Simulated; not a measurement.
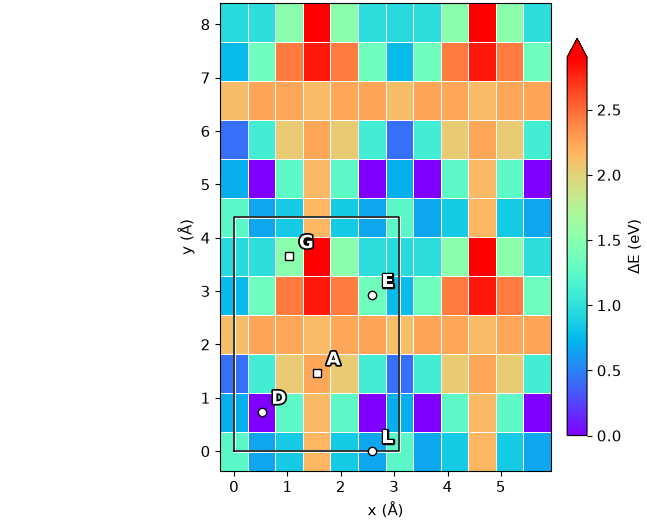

N on a SiC(110) slab cut from the F-43m phase, its upper half relaxed before the scan (8 atoms of substrate and one adsorbate in a 1 × 1 cell). N is moved over the surface cell; relaxed at each place: the height of the adsorbate's atoms; substrate rigid; the origin of the map has the adsorbate above C8. Places are given modulo a cell vector. The map is drawn in real space over the plane of the surface. Grid: 6 × 6 points; 24 points were computed and 12 follow by symmetry. All energies are given in eV relative to the lowest grid point. Energies and slopes of some neighbouring points disagree (a jump in structure or state, or too coarse a mesh). The magnetic moment jumps between some neighbouring points. With one adsorbate in each 1 × 1 cell, its nearest image is 3.1 Å away, so neighbouring adsorbates interact. The calculation used an electronic-structure code, DFT PBE, scalar-relativistic, plane waves, PAW. Settings: cutoff 420 eV, k-mesh 9×6×1, gaussian smearing 0.05 eV, spin-polarised.

Drawn: one coloured cell a grid point, the outline of one cell of the 2 × 2 shown, one colour for all values above the top of the scale, lettered points.

**Is L the lowest point of the computed grid?**

No. L lies 0.66 eV above the lowest grid point, which is at (1/6, 1/6) of the cell vectors [nearest 1 C at 1.43 Å].

**Rank the lettered points by energy, lowest first.**

D (0.00 eV), L (0.66 eV), E (1.35 eV), G (1.52 eV), A (2.24 eV).

PAW datasets: the set soft_1.

Timing: a run of the calculation behind this (9 atoms in its input) took 18 min (wall time) on 2 threads of AMD EPYC 9R45 (Zen 5). Command: `dft run input.yaml --threads 2 --pin off --max-ram 6144MiB --backend cpu --events-out ev --progress --plain --runs-dir out`. The host was shared, and the program was a development build.
